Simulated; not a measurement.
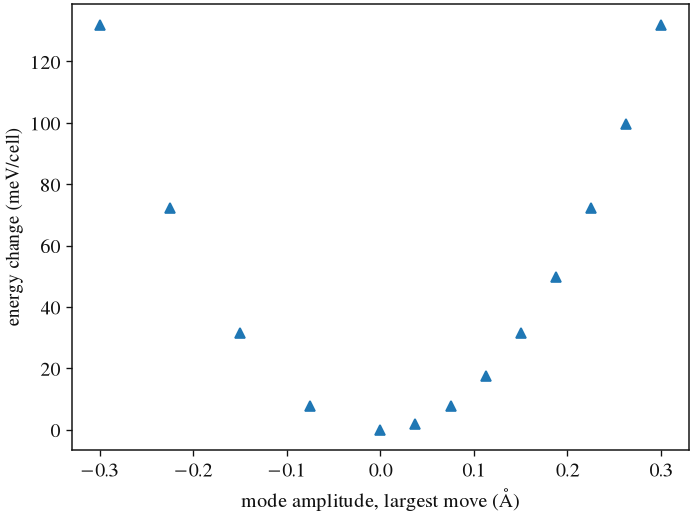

The figure shows the energy change against mode amplitude.

Calculation: a normal mode of the cell frozen into a crystal at growing amplitude, by plane-wave density functional theory with PAW datasets, free energies less that of the undisturbed cell, pressure positive in compression; scalar-relativistic. Level: PBEsol, no spin polarisation.

**For which of these solids was it computed?**
A. Ag, Im-3m (No. 229), 18.2 Å³/atom
B. TaN, P-6m2 (No. 187), 10.6 Å³/atom
C. Ga₂AsP, R3m (No. 160), 21.5 Å³/atom

C, Ga₂AsP: energy change from 0.0 meV/cell to 132.0 meV/cell. The others give: TaN, energy change from 0.0 meV/cell to 1761.9 meV/cell; Ag, energy change from 0.0 meV/cell to 333.1 meV/cell.

For Ag, limits of the calculation: reference crystal is not relaxed.

For Ga₂AsP, limits of the calculation: reference crystal is not relaxed.

Timing: 27 of the runs behind this (PBEsol single point; inputs of 2 to 4 atoms) took 4.9 to 61 s of wall time each (median 21 s), on 1 to 2 threads of various AMD EPYC and Intel Xeon processors. The hosts were shared, and the program was a development build.
